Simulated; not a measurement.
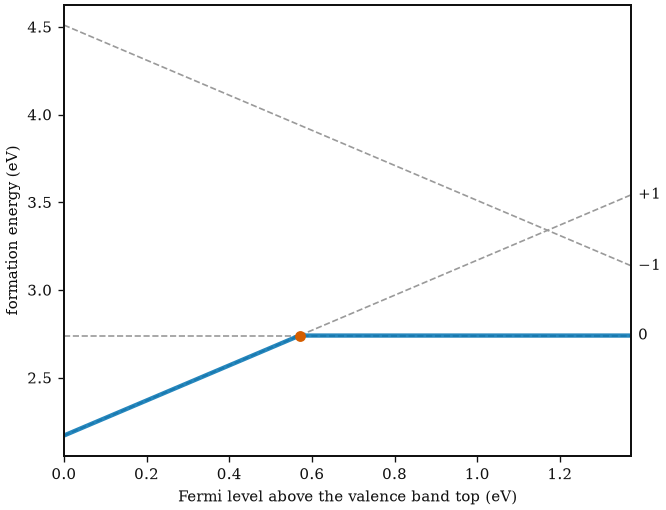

The plot gives the computed formation energy of each charge state against the Fermi level for substitution (removed Si, added Mn) in SiC. The thick line follows the lowest charge state; the axis spans the host's computed gap.

The given structure:
```
CELL_PARAMETERS angstrom
0.00000 2.18990 2.18990
2.18990 0.00000 2.18990
2.18990 2.18990 0.00000
ATOMIC_POSITIONS crystal
Si 0.25000 0.25000 0.25000
C 0.00000 0.00000 0.00000
```

How it was computed, with an electronic-structure code: charge states of a point defect in a periodic supercell, each relaxed, energies over the elements' standard states with the Fermi level at the host's valence band top, point-charge and potential alignment terms added, no band filling term, levels over that top; plane waves with PAW datasets; energies extrapolated to zero smearing. Level: PBE, allowed.

```tsv
setting	value
host atoms in supercell	16
wave cutoff	420 eV
k mesh	3×3×3
occupations	Gaussian
smearing width	0.01 eV
k shift	(0, 0, 0) (mesh steps)
start displacement	0 Å
defect kind	substitution
removed element	Si
added element	Mn
defect place	(0.25, 0.25, 0.25) (fraction of the host cell vector)
host gap	1.373 eV
static dielectric xx yy zz	(10.39, 10.39, 10.39)
```

At which Fermi levels does the stable charge change?

Answer. The stable charge changes at 0.57 eV (+1/0) above the valence band top.

Which charge is stable in p-type, intrinsic and n-type conditions?

Answer. Of the charges run, the lowest is +1 at the valence band top, 0 at mid-gap and 0 at the conduction band bottom, 1.37 eV higher.

Keep in mind: charged cell in a neutralising background; coarse k mesh; fractional moment from partly filled bands; narrow smearing for a metal; odd k mesh can miss points on the zone edge; potential alignment in doubt; small supercell; symmetry that the supercell leaves at the site kept.

Wall times with 16 atoms in the input: PBE single point, 0.99 s; PBE relaxation (3 runs), 12 to 14 s each. They ran on 4 threads of AMD EPYC 7R43 (Zen 3). Launch command: `dft run input.yaml --threads 4 --pin off --max-ram 8192MiB --backend cpu --events-out ev --progress --plain --runs-dir out`. This isn't a like-for-like benchmark. The machines were shared, so the times are rough. The program was a development build.
